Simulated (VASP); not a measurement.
System: BaTiO₃, space group P4mm (No. 99).

The given structure:
```
CELL_PARAMETERS angstrom
3.96689 0.00000 0.00000
0.00000 3.96689 0.00000
0.00000 0.00000 4.06566
ATOMIC_POSITIONS crystal
Ba 0.00000 0.00000 0.99855
Ti 0.50000 0.50000 0.48194
O 0.50000 0.50000 0.02909
O 0.50000 0.00000 0.51671
O 0.00000 0.50000 0.51671
```

How it was computed, with VASP 6.6.1: plane-wave DFT, no spin polarisation; elastic constants in Voigt order on the axes of the given cell. Level: PBEsol.

k mesh 8×8×8; occupations Gaussian; smearing width 0.03 eV; potentials VASP PAW PBE potentials, recommended; wave cutoff 600 eV; read at relaxed cell.

The cell shown is the relaxed one, at which the result was read.

Describe the result: the Young's modulus as a surface whose radius and colour give its value in each direction.

Over all directions E runs from 98 to 292 GPa, a ratio of 3.0, a strong anisotropy. E is 230 GPa along x, 230 GPa along y and 98 GPa along z, and 271 GPa along the body diagonal x + y + z. The Hill averages are K = 136 GPa and G = 94 GPa; K/G = 1.44.

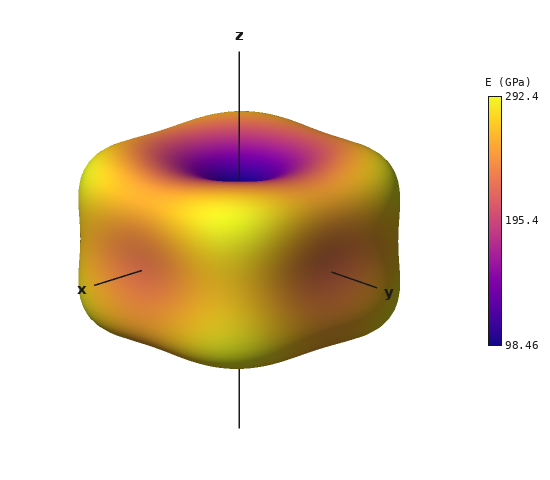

Note: imaginary modes.

The PBEsol elastic-constant run behind this (5 atoms in its input) took 33 min (wall time) on 2 MPI ranks of Intel Xeon Platinum 8488C (Sapphire Rapids). The command was `mpirun -np 2 vasp_std > vasp.out`. The host was shared, so the time is rough.
